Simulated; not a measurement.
**Run report: BaCu13, band-structure calculation (part 2 of 2)**

BaCu13 (Fm-3c, 28 atoms in the cell); DFT LDA, scalar-relativistic, plane waves, PAW, no spin polarisation; cutoff 420 eV, 6×6×6 k-mesh, Gaussian smearing of 0.1 eV. The structure derives from a Materials Project entry.

Output, continued
```
  k-point 1: bands = ["-96.4803", "-96.4803", "-96.0843", "-96.0774", "-96.0762", "-96.0762", "-96.0734", "-96.0734", "-96.0729", "-96.0729", ... 117 levels left out ..., "10.8834", "10.8949", "10.8949", "11.0055", "11.0242", "11.0976", "11.0976", "11.5046", "11.5464", "11.6137", "11.6137", "11.6643", "11.7227", "11.7227", "11.7236", "11.8027", "11.8027", "11.8417", "11.9246", "11.9246", "11.9246", "11.9761", "12.0274", "12.0274", "12.0489", "12.0490", "12.0490", "12.0581", "12.0581",
      "12.0920", "12.0920", "12.1173", "12.1253", "12.1253", "12.1288", "12.1314", "12.1855", "12.1855", "12.1926", "12.2326", "12.2326", "12.3357", "12.3568", "12.3626", "12.3626", "12.4026", "12.4417", "12.4417", "12.5153", "12.5153", "12.5505", "12.5505", "12.5667", "12.6453", "12.6453", "12.6595", "12.7299", "12.7902", "12.7902", "12.8255", "12.8255", "12.8494", "12.9087", "12.9311", "12.9311", "12.9680", "12.9680", "12.9774", "13.0050",
      "13.0485", "13.0485", "13.0867", "13.0975", "13.0975", "13.1314", "13.1314", "13.1629", "13.1855", "13.1968", "13.1968", "13.2282", "13.2282", "13.2510", "13.2594", "13.2594", "13.3765", "13.3765", "13.5212", "13.5276", "13.5276", "13.5510", "13.5822", "13.5822", "13.6506", "13.6506", "13.6523", "13.6664", "13.6900", "13.6900", "13.7921", "13.7921", "13.7927", "13.8895", "13.8906", "13.8906", "13.9182", "13.9292", "13.9445", "13.9445",
      "13.9625", "13.9625", "13.9828", "14.0048", "14.0048", "14.0635", "14.0635", "14.0818", "14.0824", "14.0824", "14.1913", "14.1966", "14.1966", "14.2737", "14.3328", "14.4686", "14.4686", "14.7888", "14.7888", "15.5265", "15.6777", "16.0596", "16.0596", "16.5465", "16.6741", "16.6741", "17.4018", "17.6010", "17.6010", "18.1743", "18.4829", "18.4829", "18.9368", "19.2201", "19.2201", "19.2672", "19.2672", "19.7431", "20.3147", "20.3147",
      "20.9546", "20.9546", "21.0196", "21.3283", "21.3513", "21.3859", "21.3859", "22.4095", "22.4583", "22.4583", "22.6026", "22.6026", "22.7906", "22.8637", "22.8694", "22.8694", "22.9966", "23.4186", "23.4186", "23.4286", "24.2088", "24.3820", "24.3820", "24.5256", "24.5256", "24.7583", "24.7583", "24.7972", "24.9042", "24.9759", "24.9759", "25.1507", "25.2155", "25.5305", "25.6274", "25.7372", "25.7372", "25.9566", "25.9566", "26.5660",
      "26.6999", "26.7198", "26.7198", "26.9278", "26.9278", "27.3427", "27.5415", "27.5415", "27.9856", "27.9856", "28.2053"]
  k-point 2: bands = ["-96.4803", "-96.4803", "-96.0832", "-96.0795", "-96.0761", "-96.0761", "-96.0747", "-96.0747", "-96.0718", "-96.0718", ... 117 levels left out ..., "10.7901", "10.7901", "10.8917", "11.0409", "11.0577", "11.2404", "11.2404", "11.5342", "11.5702", "11.5702", "11.6028", "11.7071", "11.7071", "11.7123", "11.7892", "11.8169", "11.8284", "11.8284", "11.8555", "11.8778", "11.8778", "11.9589", "11.9589", "11.9666", "11.9836", "11.9989", "11.9989", "12.0019", "12.0223",
      "12.0223", "12.0543", "12.0543", "12.0810", "12.1407", "12.1407", "12.1451", "12.1484", "12.1535", "12.1535", "12.2583", "12.2583", "12.2662", "12.2664", "12.3895", "12.3895", "12.4140", "12.4397", "12.4397", "12.4926", "12.4926", "12.5297", "12.5507", "12.5507", "12.7379", "12.7379", "12.7960", "12.7960", "12.8157", "12.8352", "12.8628", "12.8628", "12.8993", "12.8993", "12.9256", "12.9298", "12.9625", "12.9625", "12.9745", "13.0827",
      "13.0827", "13.0846", "13.1227", "13.1227", "13.1517", "13.1517", "13.1539", "13.1623", "13.2305", "13.2305", "13.2595", "13.2595", "13.2901", "13.2901", "13.2962", "13.3042", "13.3641", "13.3641", "13.5012", "13.5146", "13.5146", "13.5495", "13.5631", "13.5631", "13.5637", "13.6454", "13.6454", "13.6673", "13.7142", "13.7350", "13.7350", "13.7761", "13.8259", "13.8259", "13.8508", "13.8787", "13.8862", "13.8862", "13.9068", "13.9156",
      "13.9156", "13.9585", "13.9585", "14.0045", "14.0045", "14.0068", "14.0380", "14.0380", "14.0671", "14.0893", "14.0893", "14.1049", "14.1277", "14.1277", "14.5651", "14.5651", "14.6537", "15.1266", "15.1266", "15.5756", "15.5756", "16.0024", "16.4874", "16.5575", "16.8827", "16.8827", "17.1058", "17.1058", "17.4585", "17.5535", "17.8234", "17.8234", "18.3392", "18.9122", "19.1980", "19.1980", "19.2973", "19.2973", "20.9024", "20.9024",
      "21.0621", "21.0690", "21.0690", "21.2082", "21.7259", "21.7259", "21.9764", "22.3920", "22.5393", "22.5393", "22.7788", "22.8159", "23.0144", "23.0144", "23.4753", "23.4753", "23.7423", "23.7423", "23.8058", "23.8432", "24.3302", "24.3302", "24.4124", "24.5502", "24.5502", "24.7474", "24.8192", "24.8192", "24.9482", "25.1422", "25.1523", "25.1523", "25.2105", "25.5846", "25.5887", "25.6727", "25.6727", "25.8140", "25.8140", "25.9787",
      "25.9787", "26.0068", "26.5328", "26.5328", "26.6591", "27.0562", "27.0562", "27.3869", "27.5634", "27.6330", "27.8401"]
  k-point 15: bands = ["-96.4803", "-96.4803", "-96.0807", "-96.0795", "-96.0795", "-96.0788", "-96.0749", "-96.0727", "-96.0726", "-96.0711", ... 117 levels left out ..., "10.7719", "10.8977", "10.9720", "11.1328", "11.2311", "11.3317", "11.4235", "11.4755", "11.5296", "11.5673", "11.6272", "11.6397", "11.6489", "11.7195", "11.7653", "11.7760", "11.7797", "11.7869", "11.8017", "11.8097", "11.8238", "11.8533", "11.8857", "11.9089", "11.9331", "11.9346", "11.9398", "11.9817", "12.0118",
      "12.0144", "12.0446", "12.0589", "12.0658", "12.0714", "12.0910", "12.1021", "12.1084", "12.1514", "12.1735", "12.1885", "12.2173", "12.2753", "12.3074", "12.3208", "12.3678", "12.4385", "12.4440", "12.4653", "12.5554", "12.5668", "12.5955", "12.6102", "12.6726", "12.6741", "12.6774", "12.7113", "12.7186", "12.9127", "12.9267", "12.9397", "12.9611", "12.9656", "12.9944", "12.9966", "13.0072", "13.0349", "13.0359", "13.0540", "13.0744",
      "13.0846", "13.1152", "13.1247", "13.1450", "13.1780", "13.1833", "13.2070", "13.2214", "13.2375", "13.2481", "13.2751", "13.2985", "13.3308", "13.3520", "13.3797", "13.3910", "13.4034", "13.4047", "13.4168", "13.4364", "13.4935", "13.5046", "13.5136", "13.5170", "13.5362", "13.5376", "13.5420", "13.5956", "13.6077", "13.6403", "13.6441", "13.7061", "13.7488", "13.8037", "13.8285", "13.8473", "13.8557", "13.8777", "13.8957", "13.9449",
      "13.9573", "13.9643", "13.9699", "13.9852", "14.0382", "14.0413", "14.0435", "14.0460", "14.0681", "14.0698", "14.0910", "14.1121", "14.1812", "14.5342", "14.7992", "14.8541", "15.0280", "15.1312", "15.2884", "15.5632", "15.7676", "15.7890", "15.8550", "16.1432", "16.3742", "16.7614", "16.7883", "16.8290", "17.5078", "17.5126", "17.5701", "17.5848", "17.6831", "17.7892", "19.6878", "19.8001", "20.2510", "20.4072", "20.4279", "20.6112",
      "21.2669", "21.2879", "21.2968", "21.3244", "21.8815", "21.9410", "22.4838", "22.6138", "22.6862", "22.8697", "22.9511", "23.0142", "23.0251", "23.2613", "23.4764", "23.5404", "23.6233", "23.7405", "23.8437", "24.1452", "24.1684", "24.2585", "24.3467", "24.3482", "24.3869", "24.5655", "24.6462", "24.8437", "24.8761", "24.8926", "25.1649", "25.1997", "25.2123", "25.4862", "25.4969", "25.7821", "25.7913", "25.8785", "26.0355", "26.0927",
      "26.1694", "26.2056", "26.2399", "26.8039", "26.9420", "27.0678", "27.2699", "27.2840", "27.3809", "27.4951", "27.6122"]
--- Löwdin populations: 28 sites ---
  site symbol       q [e]
     0     Ba      8.6884
     1     Ba      8.6884
     2     Cu     18.8105
     3     Cu     18.8105
     4     Cu     18.9481
     5     Cu     18.9481
     6     Cu     18.9481
     7     Cu     18.9481
     8     Cu     18.9481
     9     Cu     18.9481
    10     Cu     18.9481
    11     Cu     18.9481
    12     Cu     18.9481
    13     Cu     18.9481
    14     Cu     18.9481
    15     Cu     18.9481
    16     Cu     18.9481
    17     Cu     18.9481
    18     Cu     18.9481
    19     Cu     18.9481
    20     Cu     18.9481
    21     Cu     18.9481
    22     Cu     18.9481
    23     Cu     18.9481
    24     Cu     18.9481
    25     Cu     18.9481
    26     Cu     18.9481
    27     Cu     18.9481
  spilling = 0.008262 (of n_electrons = 514.000000)
```

File populations.tsv
```
# site	symbol	l	j	q
# orbitals = lowdin
# n_electrons = 514.000000
# spilling = 0.008262
0	Ba	0_5S	-	1.959272
0	Ba	0_6S	-	0.751069
0	Ba	1_5P	-	5.978040
1	Ba	0_5S	-	1.959272
1	Ba	0_6S	-	0.751069
1	Ba	1_5P	-	5.978040
2	Cu	0_3S	-	1.994904
2	Cu	0_4S	-	1.033778
2	Cu	1_3P	-	5.999193
2	Cu	2_3D	-	9.782631
3	Cu	0_3S	-	1.994904
3	Cu	0_4S	-	1.033778
3	Cu	1_3P	-	5.999193
3	Cu	2_3D	-	9.782631
4	Cu	0_3S	-	1.996113
4	Cu	0_4S	-	1.144219
4	Cu	1_3P	-	5.999182
4	Cu	2_3D	-	9.808630
5	Cu	0_3S	-	1.996113
5	Cu	0_4S	-	1.144219
5	Cu	1_3P	-	5.999182
5	Cu	2_3D	-	9.808630
6	Cu	0_3S	-	1.996113
6	Cu	0_4S	-	1.144219
6	Cu	1_3P	-	5.999182
6	Cu	2_3D	-	9.808630
7	Cu	0_3S	-	1.996113
7	Cu	0_4S	-	1.144219
7	Cu	1_3P	-	5.999182
7	Cu	2_3D	-	9.808630
8	Cu	0_3S	-	1.996113
8	Cu	0_4S	-	1.144219
8	Cu	1_3P	-	5.999182
8	Cu	2_3D	-	9.808630
9	Cu	0_3S	-	1.996113
9	Cu	0_4S	-	1.144219
9	Cu	1_3P	-	5.999182
9	Cu	2_3D	-	9.808630
10	Cu	0_3S	-	1.996113
10	Cu	0_4S	-	1.144219
10	Cu	1_3P	-	5.999182
10	Cu	2_3D	-	9.808630
11	Cu	0_3S	-	1.996113
11	Cu	0_4S	-	1.144219
11	Cu	1_3P	-	5.999182
11	Cu	2_3D	-	9.808630
12	Cu	0_3S	-	1.996113
12	Cu	0_4S	-	1.144219
12	Cu	1_3P	-	5.999182
12	Cu	2_3D	-	9.808630
13	Cu	0_3S	-	1.996113
13	Cu	0_4S	-	1.144219
13	Cu	1_3P	-	5.999182
13	Cu	2_3D	-	9.808630
14	Cu	0_3S	-	1.996113
14	Cu	0_4S	-	1.144219
14	Cu	1_3P	-	5.999182
14	Cu	2_3D	-	9.808630
15	Cu	0_3S	-	1.996113
15	Cu	0_4S	-	1.144219
15	Cu	1_3P	-	5.999182
15	Cu	2_3D	-	9.808630
16	Cu	0_3S	-	1.996113
16	Cu	0_4S	-	1.144219
16	Cu	1_3P	-	5.999182
16	Cu	2_3D	-	9.808630
17	Cu	0_3S	-	1.996113
17	Cu	0_4S	-	1.144219
17	Cu	1_3P	-	5.999182
17	Cu	2_3D	-	9.808630
18	Cu	0_3S	-	1.996113
18	Cu	0_4S	-	1.144219
18	Cu	1_3P	-	5.999182
18	Cu	2_3D	-	9.808630
19	Cu	0_3S	-	1.996113
19	Cu	0_4S	-	1.144219
19	Cu	1_3P	-	5.999182
19	Cu	2_3D	-	9.808630
20	Cu	0_3S	-	1.996113
20	Cu	0_4S	-	1.144219
20	Cu	1_3P	-	5.999182
20	Cu	2_3D	-	9.808630
21	Cu	0_3S	-	1.996113
21	Cu	0_4S	-	1.144219
21	Cu	1_3P	-	5.999182
21	Cu	2_3D	-	9.808630
22	Cu	0_3S	-	1.996113
22	Cu	0_4S	-	1.144219
22	Cu	1_3P	-	5.999182
22	Cu	2_3D	-	9.808630
23	Cu	0_3S	-	1.996113
23	Cu	0_4S	-	1.144219
23	Cu	1_3P	-	5.999182
23	Cu	2_3D	-	9.808630
24	Cu	0_3S	-	1.996113
24	Cu	0_4S	-	1.144219
24	Cu	1_3P	-	5.999182
24	Cu	2_3D	-	9.808630
25	Cu	0_3S	-	1.996113
25	Cu	0_4S	-	1.144219
25	Cu	1_3P	-	5.999182
25	Cu	2_3D	-	9.808630
26	Cu	0_3S	-	1.996113
26	Cu	0_4S	-	1.144219
26	Cu	1_3P	-	5.999182
26	Cu	2_3D	-	9.808630
27	Cu	0_3S	-	1.996113
27	Cu	0_4S	-	1.144219
27	Cu	1_3P	-	5.999182
27	Cu	2_3D	-	9.808630
```

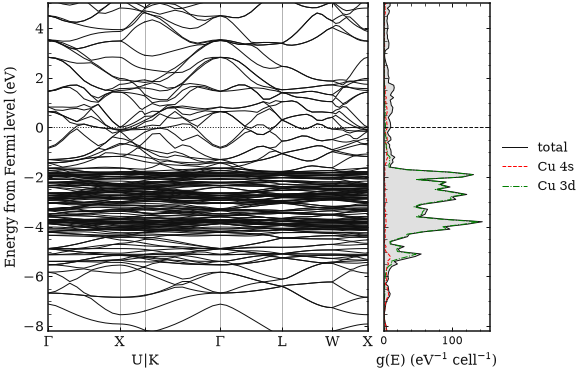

*Band structure along Γ–X–U|K–Γ–L–W–X and density of states (projected on Löwdin-orthogonalised atomic shells), with energies from the Fermi level.*

Bands cross the Fermi level: a metal at this level of theory.

Results in brief

| quantity | value |
| --- | --- |
| outcome | converged |
| space group (tolerance 0.01 Å) | Fm-3c (226) |
| electrons treated | 514 |
| free energy | −182007.9624 eV |
| Fermi energy | 15.877 eV |
| gap on the k-point mesh | none (metallic) |
| pressure | 0.03 GPa |
| largest force (length of the vector) | 0.003 eV/Å |
| wall time | 3.8 min (CPU time 28 min) |
| peak memory | 7.5 GiB |

Hardware used: 8 threads of Arm Neoverse V1. The host was shared, and the program was a development build.
